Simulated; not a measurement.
CrB2: several calculations on one system

### Relaxation

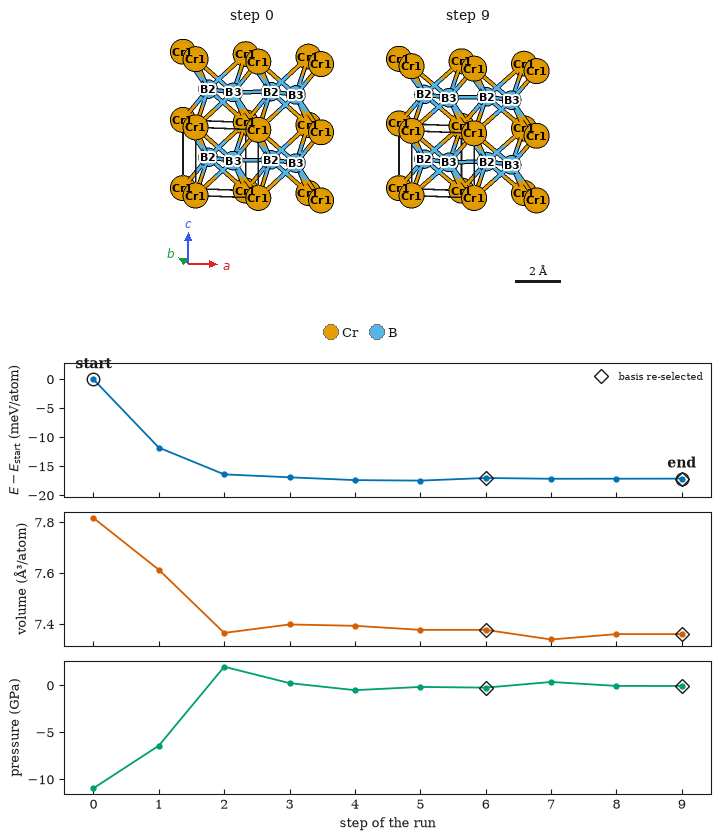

First and last geometry of a relaxation of crystalline CrB₂ (set up in P6/mmm) (coarse preliminary run), with the history of the run. A ball-and-stick model of the cell of the calculation, repeated 2 × 1 × 2 with one cell outlined, seen slightly off an axis.

The calculation used an electronic-structure code, DFT PBEsol, scalar-relativistic, plane waves, PAW.

The input:
```yaml
crystal:
  lattice:
    - [2.9700019705, 0.0, 0.0]
    - [-1.4850009853, 2.5720971558, 0.0]
    - [0.0, 0.0, 3.07]
  atoms:
    - { symbol: Cr, position: [0.0, 0.0, 0.0], spin: 1.26 }
    - { symbol: B, position: [0.3333333333, 0.6666666667, 0.5] }
    - { symbol: B, position: [0.6666666667, 0.3333333333, 0.5] }
basis:
  ecutwfc: 420
kpoints:
  mp_grid: { grid: [6, 6, 6] }
hamiltonian:
  xc: pbesol
scf:
  occupations: { method: gaussian, width: 0.1 }
output:
  forces: true
  stress: true
  eigenvalues: true
  populations: true
magnetization:
  spin_polarized: true
relax:
  adjacent_minimum: "off"
  f_tol: 0.05
  max_steps: 80
  cell: { stress_tol: 0.5 }
```

Run as
```bash
dft run input.yaml --threads 1 --pin off --max-ram 2560MiB --backend cpu --events-out ev --progress --plain --runs-dir out
```

### What do the curves and the structures tell?

It converged. The energy falls by 17.1 meV per atom in 7 accepted moves (9 points after the start). All forces vanish by symmetry, so only the cell relaxes. Pressure: −10.93 GPa at the start and −0.05 GPa at the end. The SCF was repeated twice at an unchanged geometry on a basis and grid sized afresh for the cell, which shifted the energy by 0.4 meV per atom at most. No atom moves by more than 0.005 Å relative to the cell. Cell: a = b 2.970 → 2.959 Å (−0.4 %), c 3.070 → 2.912 Å (−5.2 %). Volume −5.8 %. Among the contacts that change: Cr1–B2 2.301 → 2.245 Å, B2–B3 1.715 → 1.709 Å. The space group stays P6/mmm (No. 191).

```
step  E − E(0), meV/atom  pressure, GPa  volume, Å³/atom                      note
   0                0.00         -10.93            7.817                          
   1              -11.77          -6.40            7.614                          
   2              -16.38           1.99            7.365                          
   3              -16.88           0.25            7.399                          
   4              -17.37          -0.50            7.393                          
   5              -17.45          -0.16            7.377                          
   6              -17.00          -0.23            7.377  same geometry, new basis
   7              -17.13           0.37            7.339                          
   8              -17.12          -0.05            7.361                          
   9              -17.11          -0.05            7.361  same geometry, new basis
```

### A change

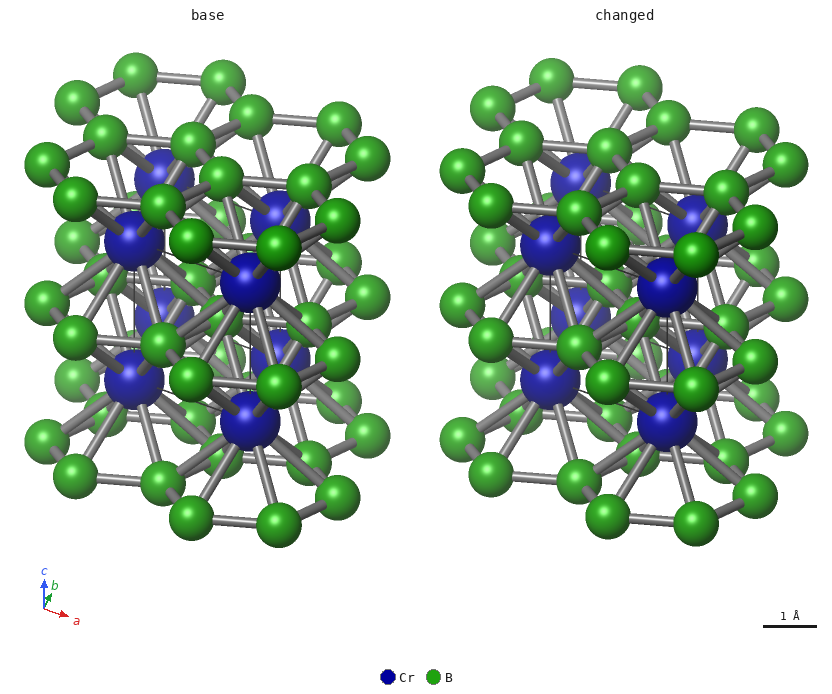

Left: crystalline CrB2 (set up in P6/mmm). Right: the same structure after one change, at the same scale. A ball-and-stick model of the cell of the calculation, seen from a free direction.

Method: DFT PBEsol, scalar-relativistic, plane waves, PAW. Set-up: plane-wave cutoff 420 eV; k-point mesh 24 × 24 × 18; occupations gaussian; smearing width 0.1 eV; collinear spin.

Question: What distinguishes the right structure from the left one?

Answer: Uniaxial strain along c, −3.0 %, is applied. The a and b axes and the atoms are relaxed.

Question: And its effect?

Answer: It costs 2.8 meV per atom. The pressure goes from 0.0 to 1.9 GPa. The principal stresses (compression positive) are 5.7 GPa along c and none across it. The absolute magnetisation per cell goes from 0.57 to 0.28 μB (net moment 0.56 and 0.27 μB). The drawn cell changes as follows: a = b 2.959 → 2.983 Å (+0.8 %), c 2.916 → 2.828 Å (−3.0 %); the volume changes by −1.4 %. No atom moves by more than 0.005 Å relative to the cell. Among the bonded contacts that change: B–Cr 2.246 → 2.228 Å, B–B 1.708 → 1.722 Å. The space group stays P6/mmm (No. 191).

### Series

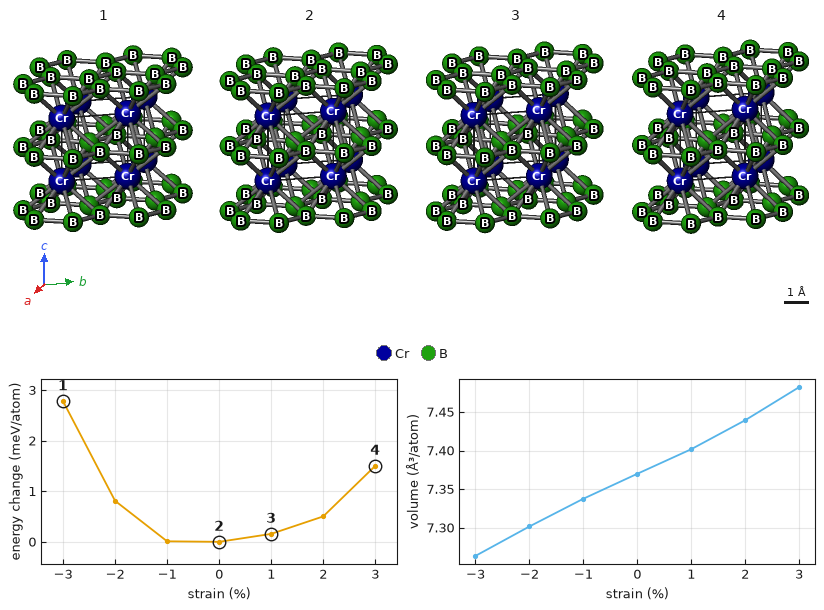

Members of a series of calculations on crystalline CrB2 (set up in P6/mmm), marked on the first curve. A ball-and-stick model of the cell of the calculation, seen slightly off an axis.

The calculation used DFT PBEsol, scalar-relativistic, plane waves, PAW. Settings: plane-wave cutoff 420 eV; k-point mesh 24 × 24 × 18; occupations gaussian; smearing width 0.1 eV; collinear spin.

Q: Which kind of strain is it, and how does the structure respond?

A: Uniaxial strain along c; a, b and atoms relaxed. 1 (strain −3.0 %): energy change 2.8 meV/atom, volume 7.26 Å³ per atom. 2 (strain 0.0 %): energy change 0.0 meV/atom, volume 7.37 Å³ per atom. 3 (strain 1.0 %): energy change 0.2 meV/atom, volume 7.40 Å³ per atom. 4 (strain 3.0 %): energy change 1.5 meV/atom, volume 7.48 Å³ per atom. The rest compares 1 with 4. The volume changes by +3.0 %, with a = b 2.983 → 2.938 Å (−1.5 %), c 2.828 → 3.003 Å (+6.2 %). Some distances before and after: B–Cr 2.228 → 2.265 Å, B–B 1.722 → 1.696 Å.

Wall-clock times with 3 atoms in the input, where recorded: PBEsol single point, 48 s; PBEsol cell relaxation (7 runs), 59 s to 6.4 min each. They ran on one thread of Arm Neoverse V1 or Intel Xeon at 2.5 GHz (Skylake/Cascade Lake). The times give a sense of scale, and aren't a controlled comparison. The hosts were shared with other jobs. The program was a development build.
